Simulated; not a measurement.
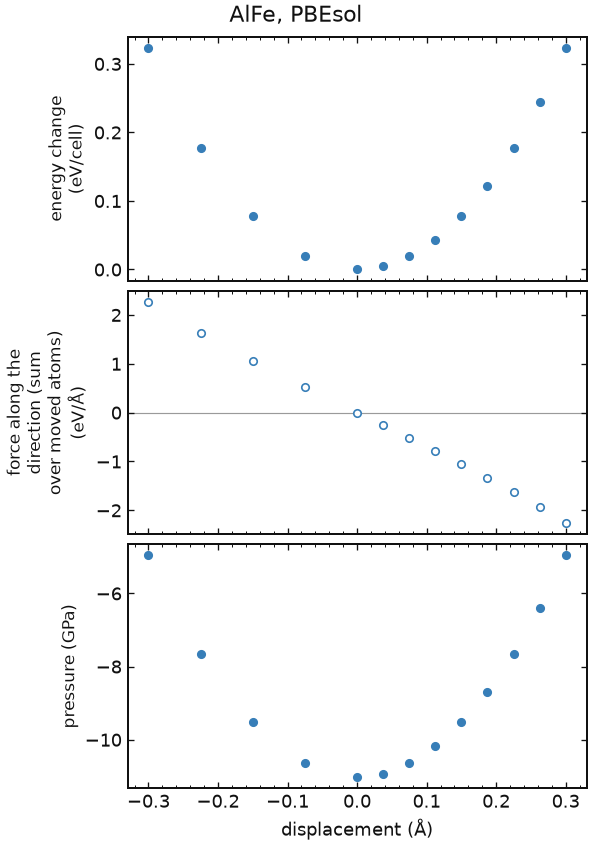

Plotted: energy change, force along the direction (sum over moved atoms) and pressure against displacement for AlFe, space group Pm-3m (No. 221).

Starting cell:
```yaml
crystal:
  lattice:
    - [2.91000, 0.00000, 0.00000]
    - [0.00000, 2.91000, 0.00000]
    - [0.00000, 0.00000, 2.91000]
  atoms:
    - { symbol: Al, position: [0.00000, 0.00000, 0.00000] }
    - { symbol: Fe, position: [0.50000, 0.50000, 0.50000] }
```

How it was computed, with an electronic-structure code: all atoms of one element of a crystal moved along a line, all else fixed, by plane-wave density functional theory with PAW datasets, free energies less that of the undisturbed cell, pressure positive in compression; scalar-relativistic. Level: PBEsol, collinear spin.

- wave cutoff: 420 eV
- k mesh: 16×16×16
- occupations: Gaussian
- smearing width: 0.15 eV
- k shift: (0, 0, 0) (mesh steps)
- start: as given
- moved element: Fe
- direction: (0.7071, 0.7071, 0) (Cartesian unit vector)

The points at displacement −0.225, −0.075, 0.15 and 0.3 follow from computed ones by symmetry.

### Is the given structure stable along this path?

Yes: the energy rises on both sides of the starting structure, which is therefore a minimum along this path.

### How does the force along the direction (sum over moved atoms) vary with displacement?

It falls from 2.27 eV/Å at displacement −0.3000 Å to −2.27 eV/Å at 0.3000 Å, and changes sign near 0.000 Å.

### What does the pressure do across the range?

It goes from −4.962 GPa at displacement −0.3000 Å to −4.962 GPa at 0.3000 Å, not monotonically, with a low of −11.018 GPa at 0.0000 Å.

Keep in mind: reference crystal is not relaxed; state may not be the lowest.

Cost: 9 of the runs behind this (PBEsol single point; inputs of 2 atoms) needed 11 to 77 s of wall time each (median 73 s), on one thread of Arm Neoverse V1. Launch command: `dft run input.yaml --threads 1 --pin off --max-ram 2560MiB --backend cpu --events-out ev --progress --plain --runs-dir out`. The hosts were shared, and the program was a development build.
